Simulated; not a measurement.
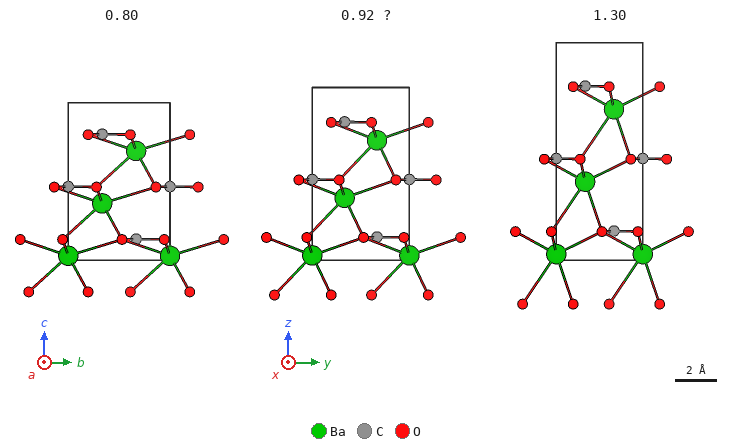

A scan of crystalline BaCO$_{3}$ (R3m): the ratio of the cell's length along z to its lengths across, counted as 1 for the reference, is changed at fixed volume (a c/a path), with the atoms kept at their fractional coordinates. x, y and z are the Cartesian axes of the input. The picture is a ball-and-stick view of the conventional cell (3 times the calculation's cell), seen along the a axis. Lengths and directions refer to the drawn axes.

Method: DFT PBE, scalar-relativistic, plane waves, PAW. Set-up: plane-wave cutoff 420 eV; k-point mesh 6 × 6 × 6; occupations gaussian; smearing width 0.05 eV; no spin polarisation. Energies (free energies at the smearing named) are counted from the cell as listed in its source, which wasn't relaxed.

```csv
axial ratio over its reference value,E − E(ref) (meV/atom)
0.80,183
0.85,98
0.92,?
0.96,4
1.00,0
1.05,15
1.10,51
1.20,182
1.30,384
```

Question: Estimate the missing energy from the other rows, and compare with the calculation.

Answer: A straight line between the two neighbours gives 38 meV/atom. A cubic through the four nearest rows (0.80, 0.85, 0.96, 1.00) gives, with Lagrange weights, (−0.1400)(183) + (0.4655)(98) + (0.9545)(4) + (−0.2800)(0) = 24 meV/atom. The calculation gives 24 meV/atom, so the cubic is right to the digits shown and the straight line 14 meV/atom too high, as the curve bends upwards here.

The whole profile:

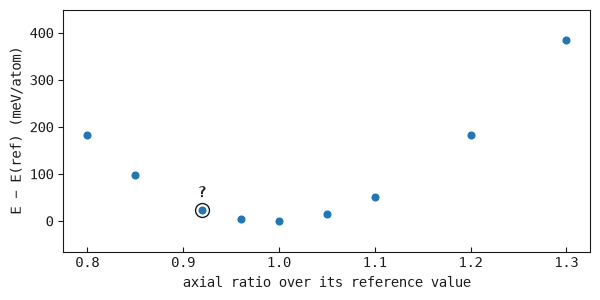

Time and hardware: 9 of the runs behind this (PBE single point; inputs of 5 atoms) needed 4.4 to 4.9 s of wall time each (median 4.6 s), on one thread (processor not recorded). The program was a development build.
